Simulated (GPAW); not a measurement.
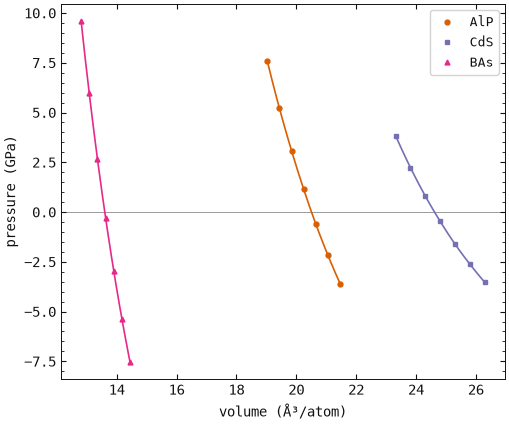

The figure shows the pressure against volume, with one curve for each compound, for AlP, BAs and CdS (all in space group F-43m (No. 216)).

Computed with GPAW 26.7.0: PAW DFT in plane waves, on a grid or in atomic orbitals, no spin polarisation; energies at scaled volumes of the given cell, shape and fractions fixed, counted from the fit's minimum, third-order Birch-Murnaghan fit. Level: PBEsol.

occupations Fermi–Dirac; smearing width 0.05 eV; potentials PAW data sets made by gpaw setup for the functional.

Settings that differ: AlP: wave cutoff 600 eV, k mesh 8×8×8; CdS: wave cutoff 600 eV, k mesh 6×6×6; BAs: wave cutoff 800 eV, k mesh 8×8×8.

Order the curves by fitted equilibrium volume, smallest first.

BAs 13.610, AlP 20.511, CdS 24.637 Å³/atom.

Order the curves by fitted bulk modulus, smallest first.

CdS 62.1, AlP 86.9, BAs 141.4 GPa.

For AlP: what does the pressure do across the range?

It falls from 7.58 GPa at volume 19.03 Å³/atom to −3.59 GPa at 21.46 Å³/atom, and changes sign near 20.51 Å³/atom.

For CdS: what does the pressure do across the range?

It falls from 3.83 GPa at volume 23.32 Å³/atom to −3.53 GPa at 26.30 Å³/atom, and changes sign near 24.62 Å³/atom.

Timing: 3 timed runs behind this (PBEsol equation of state; inputs of 2 atoms) needed 66 to 74 s of wall time each, on one thread of Arm Neoverse V1. The hosts were shared with other jobs, which can slow a run.
